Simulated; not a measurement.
Cell and atoms:

```
Ta Si
1.0
     6.44249    0.00000    0.00000
     0.00000    6.44249    0.00000
     0.00000    0.00000    4.96264
Ta Si
8 4
Direct
  0.82799 0.67201 0.50000
  0.82799 0.32799 0.00000
  0.17201 0.32799 0.50000
  0.17201 0.67201 0.00000
  0.32799 0.17201 0.00000
  0.32799 0.82799 0.50000
  0.67201 0.82799 0.00000
  0.67201 0.17201 0.50000
  0.00000 0.00000 0.75000
  0.00000 0.00000 0.25000
  0.50000 0.50000 0.25000
  0.50000 0.50000 0.75000
```

Summarise the structure in words.

Answer. Its composition is Ta$_{2}$Si. The structure has I4/mcm (No. 140) symmetry and a body-centred tetragonal lattice. One cell contains 8 Ta, 4 Si, 12 atoms in all. The numbers of neighbours within bonding distance are Ta 6 and Si 10. Some metal-metal contacts may not be counted.

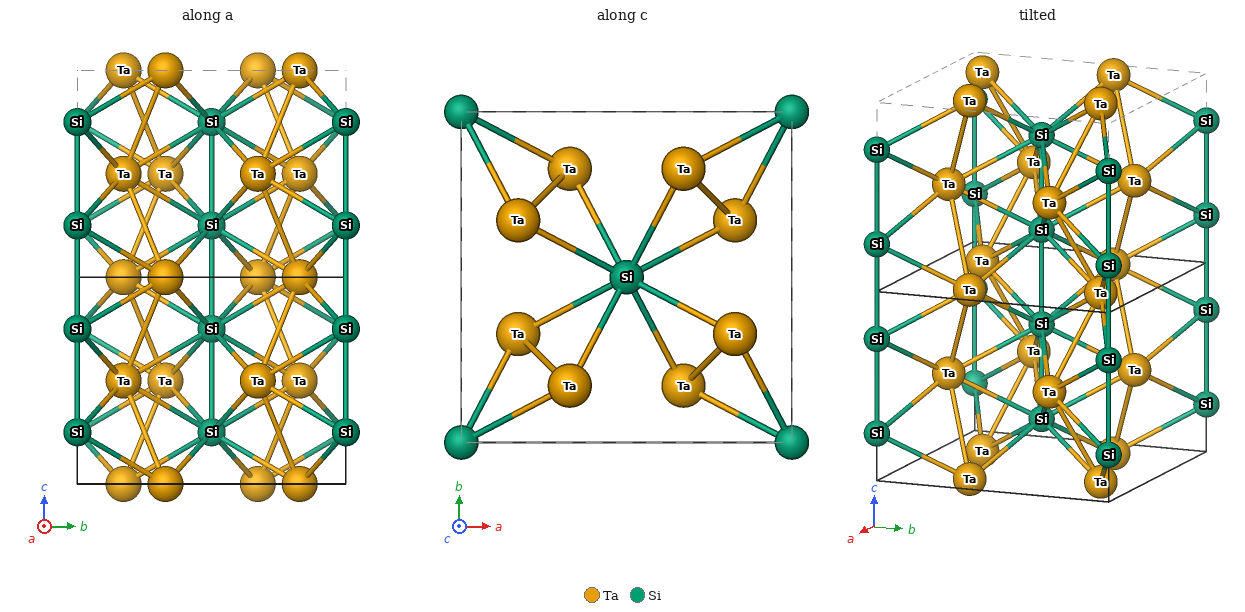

Structure drawing (ball-and-stick), viewed along the a axis, along the c axis and slightly off an axis. The structure is repeated 1×1×2 times; solid lines mark one conventional unit cell. Colours: tantalum orange, silicon teal.

The structure was taken from a structure listed in the Materials Project. The cell was then strained or its atoms displaced on purpose. It went into a calculation with the program.

At this level of theory the cell isn't at rest (stretched, at -8 GPa and force components up to 0.8 eV/Å), so its distances can differ from those at equilibrium, the more so the softer the solid.

Timing: the PBE single point behind this (6 atoms in its input) needed 18 s of wall time on one thread (processor not recorded). The program was a development build.
